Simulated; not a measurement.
```
Ti O
1.0
    12.18782    0.00000   -0.00930
     0.00000    3.73305    0.00000
    -1.91443    0.00000    6.27500
Ti O
8 16
Cartesian
  2.3504 1.8665 4.4982
  8.4443 0.0000 4.4935
  -0.1322 0.0000 4.4520
  5.9617 1.8665 4.4473
  1.8291 0.0000 1.7722
  7.9230 1.8665 1.7675
  4.3117 1.8665 1.8184
  10.4056 0.0000 1.8137
  0.0016 0.0000 2.3244
  6.0955 1.8665 2.3198
  0.3367 1.8665 4.4277
  6.4306 0.0000 4.4230
  1.6136 0.0000 0.0217
  7.7075 1.8665 0.0170
  4.1779 1.8665 3.9459
  10.2718 0.0000 3.9413
  2.2122 1.8665 2.1750
  8.3061 0.0000 2.1704
  2.5659 1.8665 6.2487
  8.6598 0.0000 6.2440
  1.9673 0.0000 4.0953
  8.0612 1.8665 4.0907
  3.8428 0.0000 1.8427
  9.9367 1.8665 1.8380
```

Space group C2/m; a cell that goes back to a database of computed crystals (as listed there, or changed since), not necessarily the ambient phase; started from the database structure prototype, which need not be the ambient phase; computed without spin polarisation.

The calculation used DFT, r2SCAN, plane waves, PAW.

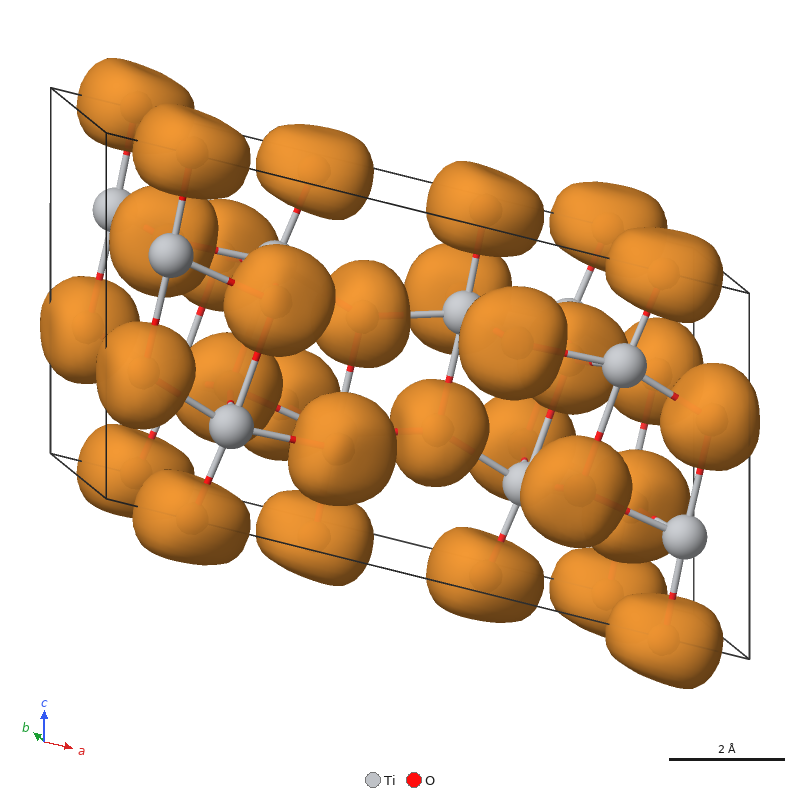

TiO2. Isosurface of the electron localisation function at 0.6 (orange), seen slightly off an axis. Only the valence region is drawn (cores and ρ < 0.01 e/Å³ removed). Sticks mark near contacts.

In a PAW calculation such maps are meaningful between the atoms, not at the nuclei.

**What do the ELF domains correspond to?**

The ELF exceeds this value in 16 regions wrapped around O (the valence shell of each), counted in one cell of 24 atoms. Regions shared between cells count once. Along the contacts the grid gives the following. Ti–O (1.76 Å): the ELF peaks at about 0.80 in the valence shell of O, 0.5 Å from its nucleus, and is about 0.25 at the midpoint; no localised pair shows between them. Ti–O (1.85 Å): the ELF peaks at about 0.85 in the valence shell of O, 0.6 Å from its nucleus, and is about 0.25 at the midpoint: no localised pair shows between them.

**Does the calculation give a band gap?**

It is gapped, with a Kohn–Sham gap of 3.2 eV at the computed k-points, an upper bound to the gap of this method.

Run time: the r2SCAN relaxation behind this (12 atoms in its input) took 16 s of wall time on one NVIDIA H100 GPU, with 2 threads of AMD EPYC 7R13 (Zen 3). The host was shared, so the time is rough. The program was a development build.
